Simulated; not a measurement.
Run report: PbTe, band-structure calculation (part 2 of 2)

Continued. System: PbTe (2 atoms in the cell). Method: DFT, PBE, PAW with the program's default frozen-core files, scalar-relativistic, no spin polarisation; cutoff 420 eV, 10×10×10 k-mesh, Fermi–Dirac smearing of 0.03 eV. The structure derives from an entry of the Crystallography Open Database. It belongs to a series of runs on one base structure; here: PAW files in place of LAPW.

Geometry of the input (Å; fractional positions):
```
0.0000  3.2270  3.2270
3.2270  0.0000  3.2270
3.2270  3.2270  0.0000
Te 0.5000  0.5000  0.5000
Pb 0.0000  0.0000  0.0000
```

**File dos.tsv, continued**
```
3.800000	2.005195e0	3.452580e1
4.000000	1.413843e0	3.485433e1
4.200000	1.175802e0	3.510625e1
4.400000	1.298136e0	3.534111e1
4.600000	1.364930e0	3.561889e1
4.800000	1.561410e0	3.590071e1
5.000000	1.619684e0	3.623013e1
5.200000	1.445552e0	3.653864e1
5.400000	1.075457e0	3.678394e1
5.600000	1.204443e0	3.701836e1
5.800000	1.131629e0	3.724869e1
6.000000	1.046197e0	3.747195e1
6.200000	7.709579e-1	3.765604e1
6.400000	5.259240e-1	3.777950e1
6.600000	3.517732e-1	3.787197e1
6.800000	2.201229e-1	3.792124e1
7.000000	1.625216e-1	3.796813e1
7.200000	6.026105e-2	3.798362e1
7.400000	3.456610e-2	3.799292e1
7.600000	1.601291e-2	3.799780e1
7.800000	4.601459e-3	3.799968e1
8.000000	2.543492e-4	3.800000e1
```

**File populations.tsv**
```
# site	symbol	l	j	q
# orbitals = lowdin
# n_electrons = 30.000000
# spilling = 0.001861
0	Te	0_5S	-	1.791048
0	Te	1_5P	-	4.380911
0	Te	2_4D	-	9.998249
1	Pb	0_6S	-	1.942266
1	Pb	1_6P	-	1.834600
1	Pb	2_5D	-	9.997090
```

**File rho_z.tsv**
```
# z_ang	rho[e/angstrom^3]
# format = dft-planar-average/11
# lattice	0.000000000	3.227000000	3.227000000
# lattice	3.227000000	0.000000000	3.227000000
# lattice	3.227000000	3.227000000	0.000000000
# sites	2
# site	52	3.227000000	3.227000000	3.227000000
# site	82	0.000000000	0.000000000	0.000000000
0.000000	6.481581e-1
0.142615	6.257765e-1
0.285229	5.655471e-1
0.427844	4.836862e-1
0.570458	3.977801e-1
0.713073	3.216096e-1
0.855688	2.636877e-1
0.998302	2.277432e-1
1.140917	2.123612e-1
1.283531	2.155203e-1
1.426146	2.440635e-1
1.568761	3.117350e-1
1.711375	4.239605e-1
1.853990	5.671983e-1
1.996604	7.108819e-1
2.139219	8.176857e-1
2.281834	8.571873e-1
2.424448	8.176857e-1
2.567063	7.108819e-1
2.709677	5.671983e-1
2.852292	4.239605e-1
2.994907	3.117350e-1
3.137521	2.440635e-1
3.280136	2.155203e-1
3.422750	2.123612e-1
3.565365	2.277432e-1
3.707980	2.636877e-1
3.850594	3.216096e-1
3.993209	3.977801e-1
4.135823	4.836862e-1
4.278438	5.655471e-1
4.421053	6.257765e-1
```

**File v_z.tsv**
```
# z_ang	v_es[eV]	v_tot[eV]
# format = dft-planar-average/11
# xc	pbe
# density_cutoff_ev	1680
# datasets	Te=:simpson_from_first_knot:soft	Pb=:simpson_from_first_knot:soft
# lattice	0.000000000	3.227000000	3.227000000
# lattice	3.227000000	0.000000000	3.227000000
# lattice	3.227000000	3.227000000	0.000000000
# sites	2
# site	52	3.227000000	3.227000000	3.227000000
# site	82	0.000000000	0.000000000	0.000000000
0.000000	3.390867e0	-6.539051e0
0.142615	3.432284e0	-6.466329e0
0.285229	3.574727e0	-6.230080e0
0.427844	3.860679e0	-5.791585e0
0.570458	4.339728e0	-5.116768e0
0.713073	5.034050e0	-4.212192e0
0.855688	5.890538e0	-3.168933e0
0.998302	6.681152e0	-2.249811e0
1.140917	7.140037e0	-1.729054e0
1.283531	7.244251e0	-1.625025e0
1.426146	7.234093e0	-1.709916e0
1.568761	7.441638e0	-1.651330e0
1.711375	7.988910e0	-1.284882e0
1.853990	8.776592e0	-6.611054e-1
1.996604	9.616463e0	5.759735e-2
2.139219	1.026373e1	6.349278e-1
2.281834	1.050797e1	8.572991e-1
2.424448	1.026373e1	6.349278e-1
2.567063	9.616463e0	5.759735e-2
2.709677	8.776592e0	-6.611054e-1
2.852292	7.988910e0	-1.284882e0
2.994907	7.441638e0	-1.651330e0
3.137521	7.234093e0	-1.709916e0
3.280136	7.244251e0	-1.625025e0
3.422750	7.140037e0	-1.729054e0
3.565365	6.681152e0	-2.249811e0
3.707980	5.890538e0	-3.168933e0
3.850594	5.034050e0	-4.212192e0
3.993209	4.339728e0	-5.116768e0
4.135823	3.860679e0	-5.791585e0
4.278438	3.574727e0	-6.230080e0
4.421053	3.432284e0	-6.466329e0
```

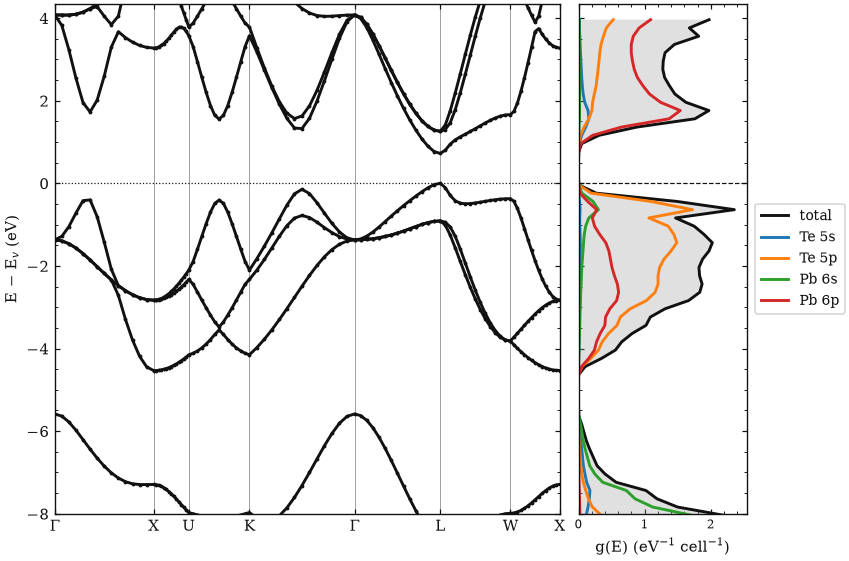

*Band structure along Γ–X–U–K–Γ–L–W–X and density of states (projected on Löwdin-orthogonalised atomic shells), with energies from the valence-band top.*

There is a gap of 0.72 eV on this path, direct, at L.

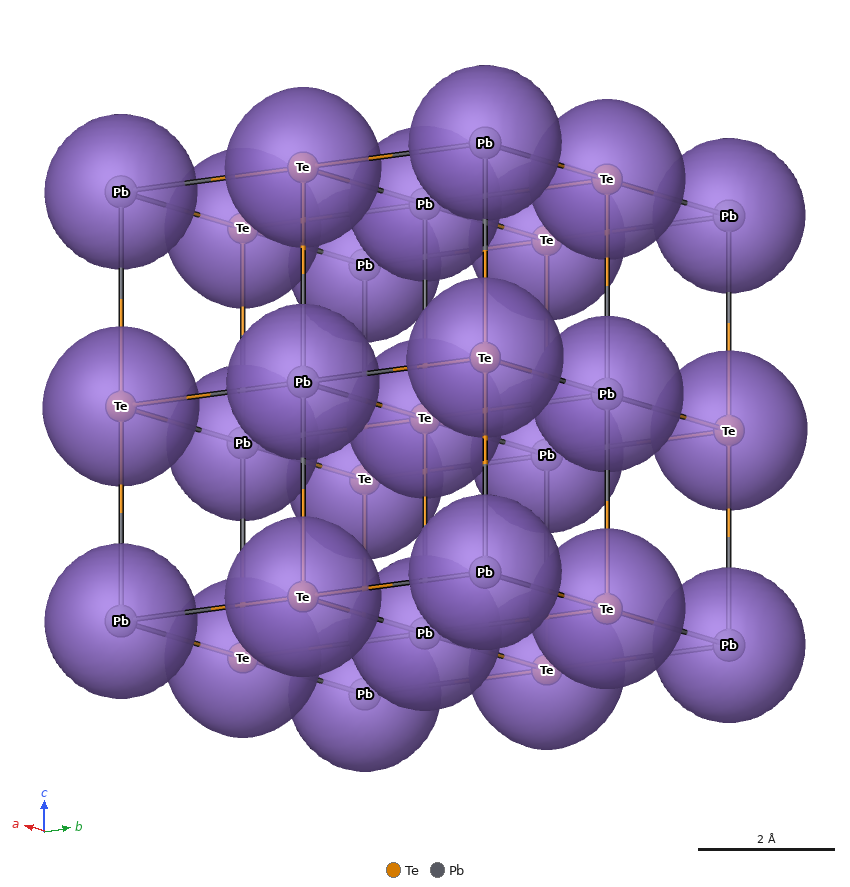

*Isosurface of the valence charge density (pseudo) at 0.4 e/Å³ (purple), seen at an oblique angle. Sticks mark near contacts. The outline is the cell set on symmetry axes.*

At this value the density breaks into separate islands; it holds about 75 % of the electrons treated as valence (semicore included). It is pinched off along the Te–Pb (3.23 Å) contacts. On the grid the lowest density along these lines, outside the cores, is 0.2 e/Å³ (Te–Pb, 3.23 Å). In a PAW calculation such maps are meaningful between the atoms, not at the nuclei.

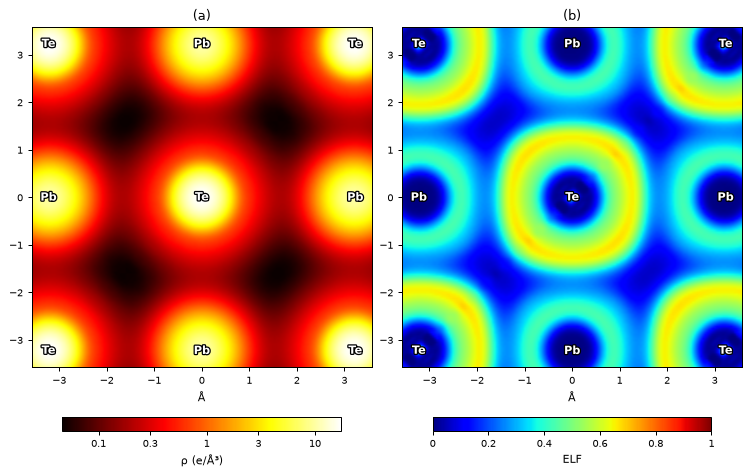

*(a) valence pseudo-density; (b) electron localisation function on the (010) plane of the conventional cell.*

Atoms in the plane: Te and Pb. Te–Pb (3.23 Å): the density is about 0.2 e/Å³ at the midpoint; the ELF peaks at about 0.65 in the valence shell of Te, 1.3 Å from its nucleus, and drops to about 0.25 between the two atoms. Away from the nuclei the density in this plane falls to 0.05 e/Å³ at its lowest.

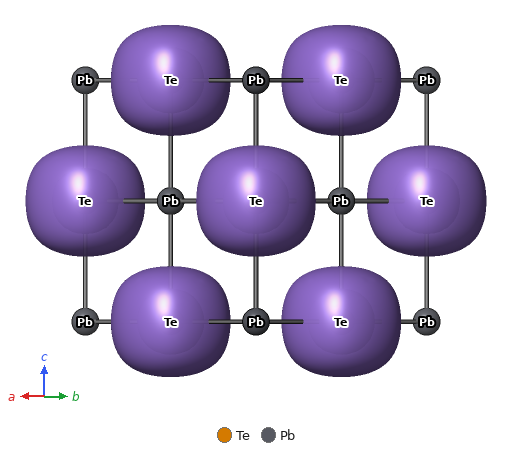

*Isosurface of the ELF at 0.5 (purple), seen along [110]. Only the valence region is drawn (cores and ρ < 0.01 e/Å³ removed). Sticks mark near contacts. The outline is the cell set on symmetry axes.*

Along the contacts the grid gives the following. Te–Pb (3.23 Å): the ELF peaks at about 0.65 in the valence shell of Te, 1.3 Å from its nucleus, and drops to about 0.25 between the two atoms.

**Key numbers**

```csv
quantity,value
outcome,converged
space group (tolerance 0.01 Å),Fm-3m (225)
electrons treated,30
free energy,−18887.1610 eV
Fermi energy,9.128 eV
pressure,2.31 GPa
field gradient V_zz (10²¹ V/m²),zero at all sites
electronic character,gap of 0.72 eV
largest force (length of the vector),under 0.001 eV/Å
wall time,32 s
peak memory,0.51 GiB
```

Warnings of the run: the field gradients leave out spin–orbit coupling. Spin–orbit coupling is left out, which matters for Pb.

Hardware used: one thread of Intel Xeon Platinum 8259CL (Skylake/Cascade Lake). The host was shared with other jobs. The program was a development build.
